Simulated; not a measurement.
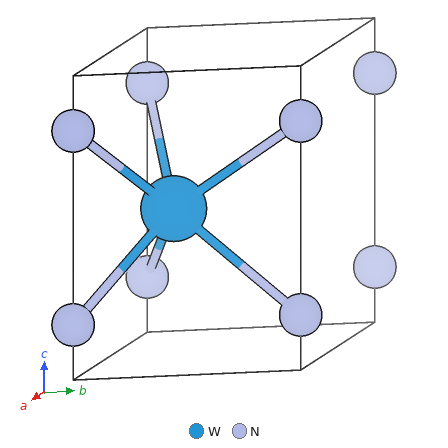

System: WN₂, space group P-6m2 (No. 187). The picture shows the conventional cell.

Structure:
```
CELL_PARAMETERS angstrom
2.89595 0.00000 0.00000
-1.44797 2.50796 0.00000
0.00000 0.00000 3.88914
ATOMIC_POSITIONS crystal
W 0.66667 0.33333 0.50000
N 0.00000 0.00000 0.81876
N 0.00000 0.00000 0.18124
```

Calculation: perturbation theory at the zone centre of a relaxed insulator, optical modes (intensities summed over a level), dielectric tensors and Born charges, a negative frequency is imaginary, spin-unpolarised plane waves. Level: PBEsol.

- periodic directions: 3
- potentials: PAW
- wave cutoff: 420 eV
- k mesh: 9×9×6

Describe the result: the infrared spectrum of the zone-centre phonons.

The strongest infrared line is at 563.0 cm⁻¹, followed by 748.0 (66 % of it).

```json
{"frequency (cm⁻¹)": "563.0", "degeneracy": "2", "infrared ((debye/Å)²/amu)": "0.302"}
{"frequency (cm⁻¹)": "636.0", "degeneracy": "2", "infrared ((debye/Å)²/amu)": "0"}
{"frequency (cm⁻¹)": "748.0", "degeneracy": "1", "infrared ((debye/Å)²/amu)": "0.199"}
{"frequency (cm⁻¹)": "1091.5", "degeneracy": "1", "infrared ((debye/Å)²/amu)": "0"}
```

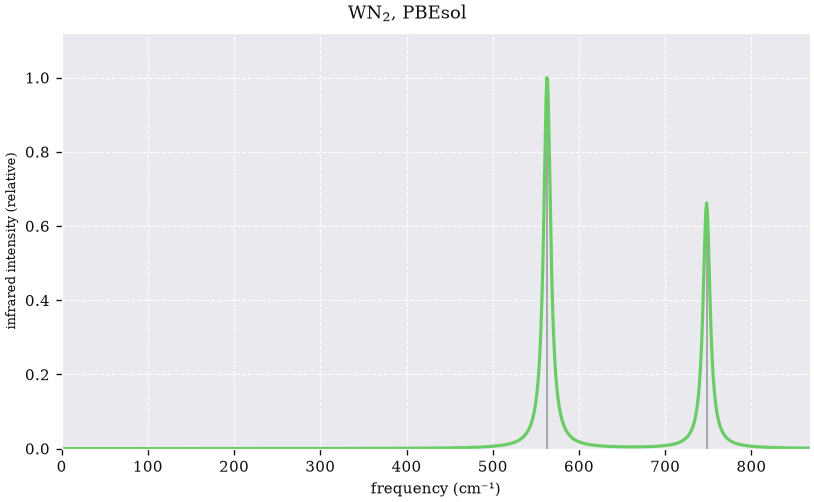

Lines are broadened by Lorentzians of 9.9 cm⁻¹ full width; the spectrum is scaled to its strongest line. These are zero-field (TO) frequencies; inactive modes don't show.

Note: response not fully shown to be converged on the k mesh.

Timing: the PBEsol phonon run behind this took 21 s on 2 threads of Intel Xeon 6975P-C (Granite Rapids). Launch command: `dft run input.yaml --threads 2 --pin off --max-ram 2211MiB --backend cpu --events-out ev --progress --plain --runs-dir out`. The host was shared, so the time is rough. The program was a development build.
